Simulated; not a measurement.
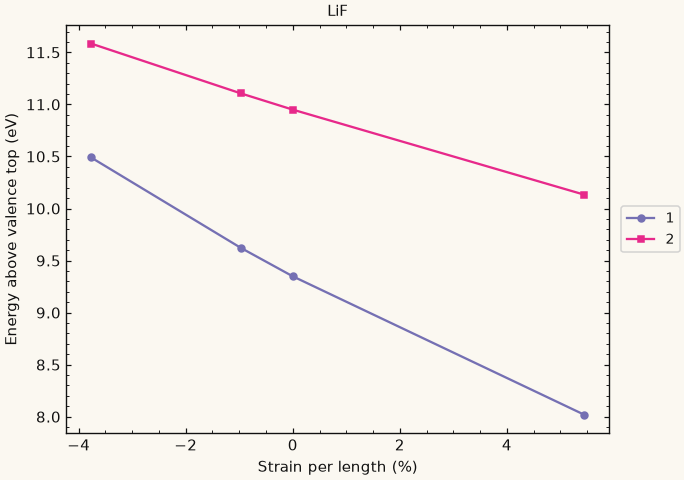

Lowest conduction level at each named k point, counted from the valence-band top at Γ. The names follow the standardised cell of this lattice; in reduced coordinates of the cell that was run, L is (0.5, 0.5, 0.5). The curves are numbered.

System: rocksalt LiF, space group Fm-3m (No. 225), 2 atoms in the primitive cell, relaxed with r2SCAN; unstrained, cubic a = 3.990 Å. All lengths are scaled by the strain listed; symmetry fixes the atoms. Points keep the names and reduced coordinates of the unstrained primitive cell. Method: PBE, built-in PAW set, no spin polarisation, no spin-orbit coupling, 10×10×10 k mesh, 420 eV cutoff, Fermi-Dirac smearing of 0.02 eV.

> Which curve belongs to which k point: L and Γ?

1 is Γ; 2 is L. Γ falls by 2.47 eV and L falls by 1.45 eV.

> Which of these conduction levels is lowest, and does that change?

The lowest is the one at Γ, over the whole range, so among these points the gap stays direct.

LDA, GGA and most meta-GGA functionals understate gaps.

Cost: 4 timed runs behind this (PBE single point; inputs of 2 atoms) took 0.42 to 0.69 s of wall time each, on 4 threads of Arm Neoverse N1 or Arm Neoverse V1. The hosts were shared with other jobs. The program was a development build.
